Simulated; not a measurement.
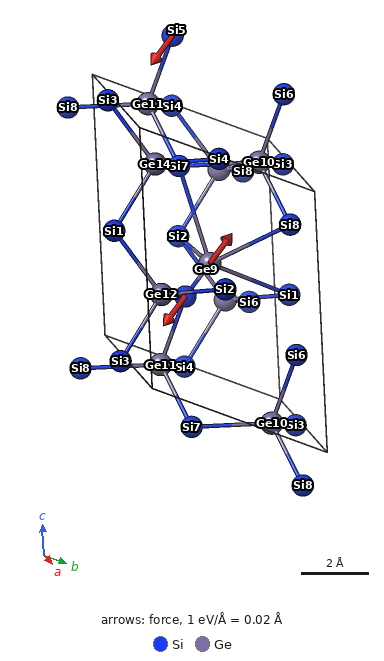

Starting geometry of a defect cell of composition Si₈Ge₇ (started half-way along a vacancy jump, in the symmetry of that start) with the computed forces as red arrows. A ball-and-stick model of the cell of the calculation (origin shifted), seen slightly off an axis.

These are results of DFT PBE, scalar-relativistic, plane waves, PAW, not measurements.

Input file:
```yaml
crystal:
  lattice:
    - [3.9429690315, 0.0, -6.5099937942]
    - [3.9429690315, 0.0, 6.5099937942]
    - [-3.9429690315, -6.8294226952, 0.0]
  atoms:
    - { symbol: Si, position: [0.7293473448, 0.6039859886, 0.3333333333] }
    - { symbol: Si, position: [0.2293473448, 0.1039859886, 0.3333333333] }
    - { symbol: Si, position: [0.7293473448, 0.6039859886, 0.8333333333] }
    - { symbol: Si, position: [0.2293473448, 0.1039859886, 0.8333333333] }
    - { symbol: Si, position: [0.6460140114, 0.0206526552, 0.1666666667] }
    - { symbol: Si, position: [0.1460140114, 0.5206526552, 0.1666666667] }
    - { symbol: Si, position: [0.6460140114, 0.0206526552, 0.6666666667] }
    - { symbol: Si, position: [0.1460140114, 0.5206526552, 0.6666666667] }
    - { symbol: Ge, position: [0.6664864886, 1.1668468448, 0.3333333333] }
    - { symbol: Ge, position: [0.9164864886, 0.4168468448, 0.8333333333] }
    - { symbol: Ge, position: [0.4164864886, 0.9168468448, 0.8333333333] }
    - { symbol: Ge, position: [0.8331531552, 0.8335135114, 0.1666666667] }
    - { symbol: Ge, position: [0.3331531552, 0.3335135114, 0.1666666667] }
    - { symbol: Ge, position: [0.8331531552, 0.8335135114, 0.6666666667] }
    - { symbol: Ge, position: [0.3331531552, 0.3335135114, 0.6666666667] }
basis:
  ecutwfc: 420
kpoints:
  mp_grid: { grid: [4, 4, 4] }
hamiltonian:
  xc: pbe
scf:
  occupations: { method: gaussian, width: 0.05 }
output:
  forces: true
  stress: true
  eigenvalues: true
  write_density: true
  write_potential: true
  elf: true
  volumetric_format: npy
relax:
  adjacent_minimum: "off"
  f_tol: 0.02
  max_steps: 60
  escape_saddle: false
```

Launched with:
```bash
dft run input.yaml --threads 4 --pin off --max-ram 9216MiB --backend cpu --events-out ev --progress --plain --runs-dir out
```

What follows when this structure is relaxed?

It isn't relaxed: the largest force vector, on Ge9, is 65.32 eV/Å. The final displacements follow the starting forces only in part (cosine between the two patterns 0.66). The atom that moves furthest is Ge9 (0.56 Å roughly along [0 1 1]). Largest moves by element: Ge 0.56 Å, Si 0.45 Å. The cell stays as it was. Near-neighbour distances that change, for instance: Si5–Ge9 1.402 → 2.415 Å, Si1–Ge9 3.134 → 2.719 Å, Si7–Ge9 3.121 → 2.748 Å, Si1–Ge12 2.419 → 2.517 Å. Bond angles that change, for instance: Ge10–Si6–Ge13 109.8° → 91.7°, Si4–Ge13–Si6 109.8° → 126.5°, Si7–Ge10–Si8 109.2° → 93.6°. After 7 geometry steps the energy has fallen by 18.260 eV per cell of the calculation. Largest force component: 53 eV/Å at the start, 0.0084 eV/Å at the end.

Limits of the set-up: the periodic images lie only 7.6 Å apart, so the values are limited by the cell's size.

The PBE relaxation behind this (15 atoms in its input) needed 2.3 min on 4 threads of Arm Neoverse V2, with a peak memory of 1.2 GiB. The host was shared with other jobs. The program was a development build.
